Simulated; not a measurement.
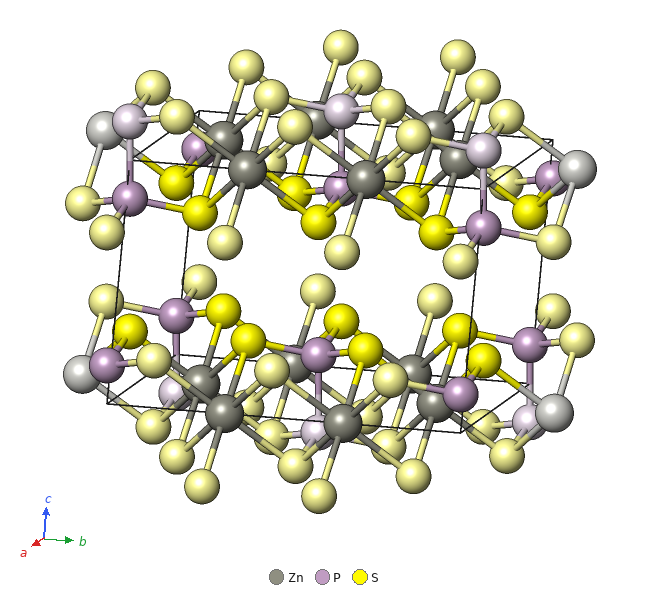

Ball-and-stick drawing of the structure, looking slightly off an axis. The outline marks the conventional unit cell. Outside the box, the atoms bonded to those within are drawn, in fainter colours.

ZnPS₃, space group C2/m (No. 12), a = 5.945 Å, b = 10.297 Å, c = 6.756 Å, α = 90.00°, β = 106.94°, γ = 90.00°. Origin of the cell: a structure listed in the Materials Project. Earlier steps of the study may have refined or changed the cell and positions. A calculation with the program used it as input.

This one geometry was computed with an electronic-structure code (DFT, plane waves, PAW) at six levels of theory: HSE06, PBE0, r2SCAN, PBE, LDA and dielectric-dependent PBE0 (fraction 1/eps_inf of PBE).

Question: Which level gives the highest pressure at this volume, and what does that say about its equilibrium volume?

Answer: Highest: PBE (2.9 GPa), which points to the largest equilibrium volume. Lowest, with the smallest volume: LDA (-2.3 GPa). Levels within 0.5 GPa of each other can't be told apart.

Question: How does the band gap change with the level of theory?

Answer: LDA: a gap of 1.81 eV, indirect; PBE: a gap of 2.03 eV, indirect; r2SCAN: a gap of 2.53 eV, indirect; dielectric-dependent PBE0 (fraction 1/eps_inf of PBE): a gap of 3.12 eV, indirect; HSE06: a gap of 3.18 eV, indirect; PBE0: a gap of 3.87 eV, indirect.

Question: Collect the results in a table.

Answer:
| level | cutoff (eV) | k-mesh of the run's cell | gap (eV) | pressure (GPa) |
| --- | --- | --- | --- | --- |
| HSE06 | 420 | 4×4×2 | 3.18 | 0.9 |
| PBE0 | 420 | 4×4×2 | 3.87 | 0.7 |
| r2SCAN | 500 | 6×6×4 | 2.53 | 0.8 |
| PBE | 420 | 6×6×4 | 2.03 | 2.9 |
| LDA | 420 | 6×6×4 | 1.81 | -2.3 |
| dielectric-dependent PBE0 (fraction 1/eps_inf of PBE) | 420 | 4×4×2 | 3.12 | 1.5 |

Gaps are taken on the k-mesh, the band path or extra points of each run.

Run times: 6 timed runs behind this (inputs of 10 atoms) took 9.3 s to 3.4 min of wall time each (median 75 s), on 4 threads of Arm Neoverse V1. Among them: LDA single point, 9.3 s; PBE band structure, 12 s; r2SCAN single point, 19 s; HSE06 single point, 2.2 min; PBE0 single point, 2.3 min. Launch command: `dft run input.yaml --threads 4 --pin off --max-ram 7372MiB --backend cpu --events-out ev --progress --plain --runs-dir out`. This isn't a like-for-like benchmark. The hosts were shared, and the program was a development build.
